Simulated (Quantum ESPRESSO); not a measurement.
## BN: single-point calculation (part 2 of 2)

Continued. System: BN (Fmm2, 2 atoms in the cell). Method: Kohn-Sham DFT of a periodic cell, HSE06, SG15 PBE 1.2 (Quantum ESPRESSO 7.5); cutoff 1197.3 eV, 8×8×8 k-mesh, fixed occupations. The structure derives from a Materials Project entry. The run did not end well.

Geometry of the input (Å; fractional positions):
```
0.0000  3.4953  2.1661
1.2516  0.0000  2.1661
1.2516  3.4953  0.0000
N  0.6667  0.6667  0.3333
B  0.0000  0.0000  1.0000
```

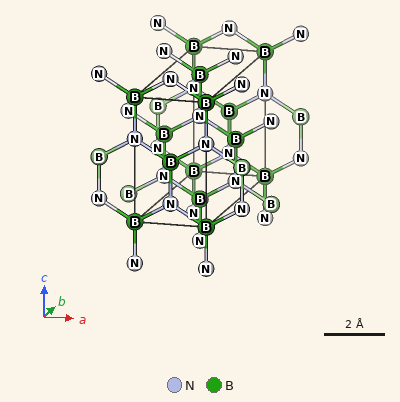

**Figure 1.** The input geometry (ball-and-stick view of the cell 4 times as large as that of the calculation, set on its symmetry axes, seen slightly off an axis; neighbours outside the cell are drawn fainter).

**Log, continued**
```
   -10.3396  -4.6777   0.0498   3.2823   8.9693  14.2067  17.6435  19.9281

          k = 0.4107 0.0000 0.0000 (  1785 PWs)   bands (ev):

   -12.6326   0.0635   0.9282   1.2650  10.6834  14.3759  16.2275  18.2965

          k = 0.6160 0.0735-0.1186 (  1787 PWs)   bands (ev):

   -11.5614  -2.2330   0.0210   2.1845  11.6066  12.6631  16.5994  20.4339

          k = 0.8213 0.1471-0.2373 (  1787 PWs)   bands (ev):

   -10.4235  -4.1698  -0.6632   3.3847   9.3784  14.7536  17.0044  19.5603

          k =-0.6160-0.3676 0.5932 (  1783 PWs)   bands (ev):

   -10.3879  -4.1867  -0.6705   3.0421   9.4621  15.4466  17.5951  19.7664

          k =-0.4107-0.2941 0.4746 (  1789 PWs)   bands (ev):

   -11.4966  -2.2547   0.0025   1.5706  11.4384  14.7931  16.5878  19.9988

          k =-0.2053-0.2206 0.3559 (  1783 PWs)   bands (ev):

   -12.5794   0.0165   0.4405   1.2527  11.6431  14.9011  16.1635  18.3363

          k = 0.0000-0.1471 0.2373 (  1781 PWs)   bands (ev):

   -13.1900  -0.0802   1.6712   2.3203  10.2912  15.6797  16.3958  17.1909

          k = 0.8213 0.0000 0.0000 (  1797 PWs)   bands (ev):

   -10.5024  -3.3872  -1.6312   3.4926   9.8496  14.5625  18.0107  18.9376

          k = 1.0267 0.0735-0.1186 (  1787 PWs)   bands (ev):

    -9.8668  -4.0013  -2.3142   3.9321   8.8718  16.5167  17.4050  19.5790

          k =-0.4107-0.4412 0.7119 (  1786 PWs)   bands (ev):

   -10.4216  -3.3773  -1.6733   2.7381   9.7564  16.9325  18.1305  19.1157

          k =-0.2053-0.3676 0.5932 (  1788 PWs)   bands (ev):

   -11.4670  -2.2274  -0.0137   1.3282  11.3264  15.3205  16.9663  19.7075

          k = 0.0000-0.2941 0.4746 (  1774 PWs)   bands (ev):

   -12.2699  -0.8864   0.5016   1.2268  12.1503  14.3659  16.0378  20.3526

          k = 1.2320 0.0000 0.0000 (  1793 PWs)   bands (ev):

    -9.8347  -3.9315  -2.3759   3.6780   8.5211  16.8472  17.7432  21.5750

          k =-0.2053-0.5147 0.8305 (  1791 PWs)   bands (ev):

   -10.3469  -4.1016  -0.7108   2.7396   8.8209  15.5508  18.0760  21.5895

          k = 0.0000-0.4412 0.7119 (  1793 PWs)   bands (ev):

   -11.0223  -3.3866   0.3416   1.7691  10.0196  14.3840  17.8662  21.2792

          k =-1.6427 0.0000 0.0000 (  1796 PWs)   bands (ev):

   -10.2810  -4.5812   0.0161   2.8415   8.1820  14.2888  18.7861  22.7867

          k = 0.0000 0.1471 0.0000 (  1785 PWs)   bands (ev):

   -13.4913  -0.4672   2.8665   2.8683   9.7923  15.8590  15.8989  17.1502

          k = 0.2053 0.2206-0.1186 (  1778 PWs)   bands (ev):

   -13.1605  -0.3668   1.6851   2.3192  10.9079  15.7062  16.3347  17.1632

          k = 0.4107 0.2941-0.2373 (  1774 PWs)   bands (ev):

   -12.2720  -0.8948   0.5023   1.2384  12.1215  14.5158  15.8259  21.1245

          k =-1.0267-0.2206 0.5932 (  1788 PWs)   bands (ev):

   -11.0522  -3.4532   0.3685   1.9711  10.5166  14.3613  17.1372  20.9638

          k =-0.8213-0.1471 0.4746 (  1784 PWs)   bands (ev):

   -10.3397  -4.6761   0.0498   3.2613   9.0594  14.1199  17.4212  20.1105

          k =-0.6160-0.0735 0.3559 (  1782 PWs)   bands (ev):

   -11.1264  -3.4244   0.3686   2.6936  10.4896  12.9830  15.7115  21.8271

          k =-0.4107 0.0000 0.2373 (  1784 PWs)   bands (ev):

   -12.3529  -0.8718   1.2384   1.2762  11.0586  13.5489  15.5315  20.3343

          k = 0.0000 0.0000 0.2373 (  1786 PWs)   bands (ev):

   -13.2168   0.2003   1.6599   2.3244   9.7302  15.7362  16.3094  17.2064

          k = 0.4107 0.1471 0.0000 (  1784 PWs)   bands (ev):

   -12.6081   0.0473   0.6857   1.2617  11.1488  14.5568  16.1999  18.3132

          k = 0.6160 0.2206-0.1186 (  1787 PWs)   bands (ev):

   -11.5249  -2.2437   0.0084   1.8147  11.4310  13.9419  16.5706  20.2768

          k =-0.8213-0.2941 0.7119 (  1786 PWs)   bands (ev):

   -10.4020  -4.1800  -0.6811   3.1694   9.4284  15.2435  17.3255  20.0578

          k =-0.6160-0.2206 0.5932 (  1793 PWs)   bands (ev):

   -10.4133  -4.1777  -0.6888   3.2951   9.4229  15.0131  17.1473  19.9439

          k =-0.4107-0.1471 0.4746 (  1789 PWs)   bands (ev):

   -11.5457  -2.2480  -0.0084   2.0415  11.5591  13.2959  16.4726  20.3380

          k =-0.2053-0.0735 0.3559 (  1789 PWs)   bands (ev):

   -12.6254   0.0354   0.8681   1.2534  10.8104  14.6422  16.1492  18.3505

          k = 0.8213 0.1471 0.0000 (  1783 PWs)   bands (ev):

   -10.4904  -3.3897  -1.6450   3.3674   9.8520  14.9348  18.1394  19.1764

          k =-0.6160-0.3676 0.8305 (  1789 PWs)   bands (ev):

    -9.8700  -4.0024  -2.3386   3.9746   8.9246  16.1531  18.3239  19.5554

          k =-0.4107-0.2941 0.7119 (  1792 PWs)   bands (ev):

   -10.4570  -3.3993  -1.6778   3.0684   9.9307  16.0255  18.2039  19.0444

          k =-0.2053-0.2206 0.5932 (  1787 PWs)   bands (ev):

   -11.5224  -2.2688  -0.0013   1.8265  11.6153  14.0250  16.6176  19.7987

          k = 0.0000-0.1471 0.4746 (  1778 PWs)   bands (ev):

   -12.3283  -0.9174   1.0420   1.2388  11.4607  14.0890  15.6505  20.3785

          k = 0.8213 0.0000 0.2373 (  1791 PWs)   bands (ev):

   -10.4324  -4.1648  -0.6557   3.4672   9.4060  14.4458  16.9975  19.1966

          k =-0.4107-0.4412 0.9492 (  1795 PWs)   bands (ev):

    -9.8449  -3.9523  -2.3719   3.7710   8.6516  16.6076  17.8845  21.0858

          k =-0.2053-0.3676 0.8305 (  1790 PWs)   bands (ev):

   -10.3756  -4.1475  -0.6999   2.9888   9.1680  15.4455  17.6320  20.2451

          k = 0.0000-0.2941 0.7119 (  1780 PWs)   bands (ev):

   -11.0693  -3.4415   0.3550   2.1761  10.4640  14.0880  16.6652  20.6395

          k =-0.6160 0.5147-0.5932 (  1789 PWs)   bands (ev):

   -10.3699  -4.1912  -0.6573   2.8547   9.5693  15.5703  18.1946  19.0613

          k =-0.4107 0.5882-0.7119 (  1794 PWs)   bands (ev):

   -10.4068  -3.3679  -1.6707   2.6048   9.6946  17.4599  17.9115  19.1006

          k =-1.6427 0.1471-0.0000 (  1786 PWs)   bands (ev):

   -10.2962  -4.6094   0.0218   2.9667   8.4014  14.2710  18.5576  21.1504

          k =-0.4107 0.4412-0.4746 (  1777 PWs)   bands (ev):

   -11.4464  -2.2580   0.0147   1.1378  11.4799  15.8659  17.2711  19.4873

          k =-0.2053 0.5147-0.5932 (  1781 PWs)   bands (ev):

   -11.4269  -2.1959  -0.0209   1.0014  11.1659  15.8188  17.9171  19.4408

          k =-1.6427 0.0000 0.2373 (  1786 PWs)   bands (ev):

   -11.0025  -3.3631   0.3362   1.6094   9.8576  14.4424  18.4789  21.7396

          k =-0.2053 0.3676-0.3559 (  1775 PWs)   bands (ev):

   -12.5127  -0.2047   0.1071   1.2503  12.5979  15.6224  16.2200  18.3321

          k = 0.0000 0.4412-0.4746 (  1771 PWs)   bands (ev):

   -12.2098  -0.8478   0.0149   1.2148  12.4279  14.7613  17.1299  20.2589

          k = 0.0000 0.2941-0.2373 (  1770 PWs)   bands (ev):

   -13.1242  -0.6758   1.6903   2.3106  11.6526  15.5778  16.6166  17.1539

          k = 0.0000 0.2941 0.0000 (  1772 PWs)   bands (ev):

   -13.4230  -1.0769   2.8601   2.8692  11.2629  15.8618  15.8688  16.9267

          k = 0.2053 0.3676-0.1186 (  1767 PWs)   bands (ev):

   -13.0883  -0.9640   1.6801   2.3192  12.4140  15.6235  16.6472  17.1675

          k =-1.2320-0.1471 0.7119 (  1770 PWs)   bands (ev):

   -12.2129  -0.9006   0.0193   1.2383  12.6249  14.9162  17.0741  20.3162

          k =-1.0267-0.0735 0.5932 (  1787 PWs)   bands (ev):

   -11.0208  -3.4620   0.3685   1.6912  10.6837  14.4836  18.6133  20.0067

          k =-0.8213 0.0000 0.4746 (  1794 PWs)   bands (ev):

   -10.3398  -4.6745   0.0498   3.2405   9.1528  14.0255  17.2368  20.2443

          k = 0.4107 0.2941 0.0000 (  1775 PWs)   bands (ev):

   -12.5478  -0.0461   0.2164   1.2523  12.1699  15.1798  16.1388  18.3742

          k =-1.0267-0.2206 0.8305 (  1785 PWs)   bands (ev):

   -11.4723  -2.2552  -0.0089   1.3335  11.5269  15.3655  16.8269  19.9763

          k =-0.8213-0.1471 0.7119 (  1790 PWs)   bands (ev):

   -10.3806  -4.1873  -0.6985   2.9377   9.6111  15.4039  18.0930  19.6737

          k =-0.6160-0.0735 0.5932 (  1788 PWs)   bands (ev):

   -10.4312  -4.1695  -0.7013   3.4610   9.5036  14.4815  16.8808  20.1687

          k =-0.4107 0.0000 0.4746 (  1789 PWs)   bands (ev):

   -11.5657  -2.2445  -0.0127   2.2513  11.8955  12.3969  16.4470  20.4661

          k = 0.0000 0.0000 0.4746 (  1794 PWs)   bands (ev):

   -12.3522  -0.9292   1.2438   1.2894  11.0649  14.0613  15.5515  20.9942

          k =-0.8213-0.2941 0.9492 (  1787 PWs)   bands (ev):

   -10.4612  -3.3941  -1.6780   3.0655   9.9368  15.8406  18.2871  19.4813

          k =-0.6160-0.2206 0.8305 (  1791 PWs)   bands (ev):

    -9.8748  -4.0025  -2.3712   4.0045   9.0642  16.3286  18.5239  19.2380

          k =-0.4107-0.1471 0.7119 (  1788 PWs)   bands (ev):

   -10.4919  -3.4204  -1.6799   3.4120  10.1742  15.0259  18.1869  19.2187

          k =-0.2053-0.0735 0.5932 (  1793 PWs)   bands (ev):

   -11.5608  -2.2964   0.0085   2.2145  12.0500  12.8070  16.5359  19.8653

          k =-0.4107-0.2941 0.9492 (  1791 PWs)   bands (ev):

    -9.8691  -4.0021  -2.3603   3.9954   8.9863  16.4459  17.7629  20.1041

          k =-0.2053-0.2206 0.8305 (  1784 PWs)   bands (ev):

   -10.4156  -4.2104  -0.6835   3.3603   9.7443  15.0486  17.0789  19.2694

          k = 0.0000-0.1471 0.7119 (  1772 PWs)   bands (ev):

   -11.1153  -3.4941   0.3684   2.6214  11.0675  13.3773  15.8671  20.2784

          k =-1.6427 0.2941 0.0000 (  1788 PWs)   bands (ev):

   -10.3324  -4.6760   0.0355   3.2823   8.9940  14.1700  17.9978  19.2249

          k =-0.4107 0.5882-0.4746 (  1785 PWs)   bands (ev):

   -11.4253  -2.2583   0.0204   0.9668  11.5146  16.0304  18.3980  18.7464

          k =-0.2053 0.5147-0.3559 (  1770 PWs)   bands (ev):

   -12.4643  -0.5273   0.0763   1.2488  13.0472  16.0362  16.9017  18.4678

          k =-1.6427 0.0000 0.4746 (  1768 PWs)   bands (ev):

   -12.1844  -0.8259  -0.1790   1.2099  12.4618  14.8713  18.2744  19.5165

          k = 0.0000 0.4412-0.2373 (  1752 PWs)   bands (ev):

   -13.0563  -1.1934   1.7046   2.3009  13.0735  15.4939  17.0024  17.1176

          k = 0.0000 0.4412 0.0000 (  1774 PWs)   bands (ev):

   -13.3525  -1.6069   2.8518   2.8719  12.9470  15.8253  15.8771  16.5441

          k =-1.4374-0.0735 0.8305 (  1759 PWs)   bands (ev):

   -13.0357  -1.3404   1.6742   2.3193  13.5543  15.5228  17.0851  17.1839

          k =-1.2320 0.0000 0.7119 (  1774 PWs)   bands (ev):

   -12.1880  -0.8966  -0.1741   1.2383  12.7977  14.9586  18.6661  19.1006

          k =-1.2320-0.1471 0.9492 (  1776 PWs)   bands (ev):

   -12.4858  -0.3977   0.0683   1.2428  12.9764  16.0115  16.3914  18.5098

          k =-1.0267-0.0735 0.8305 (  1787 PWs)   bands (ev):

   -11.4344  -2.2603  -0.0203   1.0151  11.6689  15.8559  18.0551  19.3036

          k =-0.8213 0.0000 0.7119 (  1785 PWs)   bands (ev):

   -10.3717  -4.1895  -0.7056   2.8384   9.7212  15.4075  18.6485  19.2229

          k =-0.8213-0.1471 0.9492 (  1792 PWs)   bands (ev):

   -10.4317  -3.3958  -1.7102   2.7662  10.1069  16.8974  18.3694  19.1410

          k =-0.6160-0.0735 0.8305 (  1793 PWs)   bands (ev):

    -9.8783  -4.0016  -2.3930   4.0036   9.2212  16.6630  18.3119  18.8394

          k =-0.4107 0.0000 0.7119 (  1791 PWs)   bands (ev):

   -10.5063  -3.4290  -1.6801   3.5586  10.3153  14.5469  18.1936  19.5468

          k = 0.0000 0.0000 0.7119 (  1782 PWs)   bands (ev):

   -11.1342  -3.5152   0.3740   2.8201  11.4749  12.8425  15.6416  20.1912

          k =-0.4107-0.1471 0.9492 (  1797 PWs)   bands (ev):

    -9.8932  -4.0512  -2.3464   4.2185   9.3613  16.5788  17.3834  19.2762

          k =-0.2053-0.0735 0.8305 (  1786 PWs)   bands (ev):

   -10.4436  -4.2538  -0.6712   3.6396  10.2602  14.4947  16.7159  19.1393

          k =-1.6427 0.4412 0.0000 (  1780 PWs)   bands (ev):

   -10.3680  -4.7406   0.0494   3.6202   9.7290  13.9447  17.0955  18.2308

          k =-1.6427 0.0000 0.7119 (  1750 PWs)   bands (ev):

   -13.0275  -1.3914   1.7099   2.2968  13.6808  15.4569  17.1035  17.3397

          k = 0.0000-0.5882 0.0000 (  1756 PWs)   bands (ev):

   -13.3226  -1.8095   2.8484   2.8731  13.8342  15.8102  15.8764  16.2381

          k = 0.4107-0.5882-0.0000 (  1772 PWs)   bands (ev):

   -12.4597  -0.5714   0.0490   1.2388  13.2363  16.0189  17.1070  18.7878

          k = 0.8213-0.5882 0.0000 (  1796 PWs)   bands (ev):

   -10.4194  -3.3956  -1.7234   2.6434  10.1981  17.5024  18.4430  18.7587

          k = 1.2320-0.5882 0.0000 (  1784 PWs)   bands (ev):

    -9.9031  -4.0713  -2.3399   4.3100   9.5349  16.4706  17.7765  18.4920

          k = 0.0000 0.0000-0.9492 (  1792 PWs)   bands (ev):

   -10.3827  -4.7667   0.0552   3.7680  10.1080  13.7901  16.5582  18.0568

     highest occupied, lowest unoccupied level (ev):     4.3100    8.1820

!    total energy              =     -25.76102074 Ry
     estimated scf accuracy    <       0.00013511 Ry

     convergence has been achieved in   4 iterations

     Using ACE for calculation of exact exchange

     EXX grid:     5047 G-vectors     FFT dimensions: (  36,  20,  30)

     Message from routine scale_sym_ops:
     found rotation not compatible with FFT grid
     Message from routine scale_sym_ops:
     found rotation not compatible with FFT grid
     Message from routine scale_sym_ops:
     found rotation not compatible with FFT grid

 %%%%%%%%%%%%%%%%%%%%%%%%%%%%%%%%%%%%%%%%%%%%%%%%%%%%%%%%%%%%%%%%%%%%%%%%%%%%%%
     Error in routine scale_sym_ops (3):
     incompatible FFT grid
 %%%%%%%%%%%%%%%%%%%%%%%%%%%%%%%%%%%%%%%%%%%%%%%%%%%%%%%%%%%%%%%%%%%%%%%%%%%%%%

     stopping ...

"abort". This may have caused other processes in the application to be
```

Run time: the HSE06 single point behind this (2 atoms in its input) lasted 10 s of wall time on 4 MPI ranks of AMD EPYC (Zen 3). Launch command: `OMP_NUM_THREADS=1 mpirun -n 4 pw.x -nk 4 -in pw.in > pw.out`. The host was shared with other jobs.
